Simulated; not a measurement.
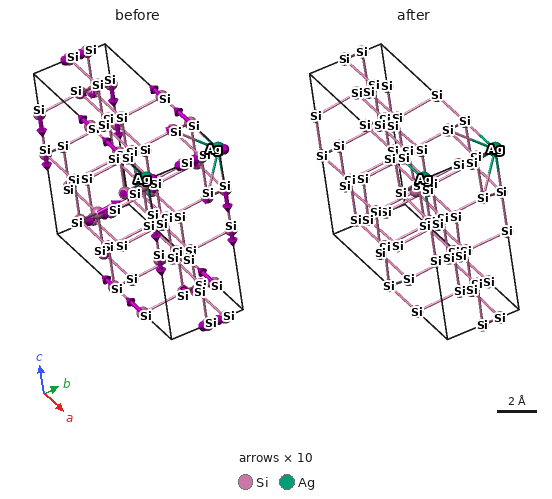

The structure of a defect cell of composition Si₃₂Ag (cell charge +1) before (left) and after (right) a relaxation, at one scale. The purple arrows give the displacements, 10 times their true length.

Style: ball-and-stick. Shown: the cell of the calculation, slightly off an axis.

Case: Ag interstitial, charge +1, atoms relaxed.

Level of theory: DFT PBEsol, scalar-relativistic, plane waves, PAW.

Input
```yaml
crystal:
  lattice:
    - [-5.4338342764, 5.4338342764, -5.4338342764]
    - [5.4338342764, -5.4338342764, -5.4338342764]
    - [-5.4338342764, -5.4338342764, 5.4338342764]
  atoms:
    - { symbol: Si, position: [0.5, 0.0, 0.25] }
    - { symbol: Si, position: [0.25, 1.0, 0.5] }
    - { symbol: Si, position: [1.0, 1.0, 0.75] }
    - { symbol: Si, position: [0.75, 0.75, 0.25] }
    - { symbol: Si, position: [0.75, 1.0, 1.0] }
    - { symbol: Si, position: [0.5, 0.75, 0.5] }
    - { symbol: Si, position: [0.25, 0.75, 0.75] }
    - { symbol: Si, position: [0.0, 0.5, 0.25] }
    - { symbol: Si, position: [1.0, 0.75, 1.0] }
    - { symbol: Si, position: [0.75, 0.5, 0.5] }
    - { symbol: Si, position: [0.5, 0.5, 0.75] }
    - { symbol: Si, position: [0.25, 0.25, 0.25] }
    - { symbol: Si, position: [0.25, 0.5, 0.0] }
    - { symbol: Si, position: [1.0, 0.25, 0.5] }
    - { symbol: Si, position: [0.75, 0.25, 0.75] }
    - { symbol: Si, position: [0.5, 0.25, 0.0] }
    - { symbol: Si, position: [0.75, 0.25, 0.5] }
    - { symbol: Si, position: [0.5, 0.25, 0.75] }
    - { symbol: Si, position: [0.25, 0.25, 0.0] }
    - { symbol: Si, position: [0.0, 0.0, 0.5] }
    - { symbol: Si, position: [0.0, 0.25, 0.25] }
    - { symbol: Si, position: [0.75, 0.0, 0.75] }
    - { symbol: Si, position: [0.5, 0.0, 0.0] }
    - { symbol: Si, position: [0.25, 0.75, 0.5] }
    - { symbol: Si, position: [0.25, 0.0, 0.25] }
    - { symbol: Si, position: [0.0, 0.75, 0.75] }
    - { symbol: Si, position: [0.75, 0.75, 0.0] }
    - { symbol: Si, position: [0.5, 0.5, 0.5] }
    - { symbol: Si, position: [0.5, 0.75, 0.25] }
    - { symbol: Si, position: [0.25, 0.5, 0.75] }
    - { symbol: Si, position: [0.0, 0.5, 0.0] }
    - { symbol: Si, position: [0.75, 0.5, 0.25] }
    - { symbol: Ag, position: [-0.0126860392, 0.003188299, -0.0090145431] }
total_charge: 1
basis:
  ecutwfc: 420
  xc_grid: 2
kpoints:
  mp_grid: { grid: [2, 2, 2], shift: [0.5, 0.5, 0.5] }
hamiltonian:
  xc: pbesol
scf:
  occupations: { method: gaussian, width: 0.02 }
output:
  forces: true
  stress: false
  eigenvalues: true
  write_density: true
  write_potential: true
  elf: true
  volumetric_format: npy
relax:
  adjacent_minimum: "off"
  f_tol: 0.02
  max_steps: 60
```

Command:
```bash
dft run input.yaml --threads 8 --pin off --max-ram 20480MiB --backend cpu --events-out ev --progress --plain --runs-dir out
```

**Summarise the run.**

The energy falls by 0.808 eV per cell of the calculation in 3 accepted moves (4 points after the start). The largest force component goes from 2 to 0.0054 eV/Å. 1 step only repeated the SCF at the same geometry. Si5 moves most: 0.14 Å along −a. By element the largest moves are Si 0.14 Å, Ag 0.13 Å. The cell doesn't change. Some distances before and after: Si5–Ag33 2.254 → 2.490 Å, Si3–Ag33 2.301 → 2.490 Å, Si22–Ag33 2.582 → 2.755 Å, Si25–Ag33 2.852 → 2.764 Å. Bond angles that change, for instance: Si5–Si21–Si12 109.5° → 114.0°, Si25–Si9–Ag33 72.8° → 68.4°, Si19–Si3–Ag33 71.6° → 68.3°.

Limits of the set-up: the cell is charged, on a uniform background, and energies carry no finite-size correction.

Time and hardware: the PBEsol relaxation behind this (33 atoms in its input) took 24 s on 8 threads of Intel Xeon Platinum 8259CL (Skylake/Cascade Lake), with a peak memory of 1.7 GiB. The host was shared, and the program was a development build.
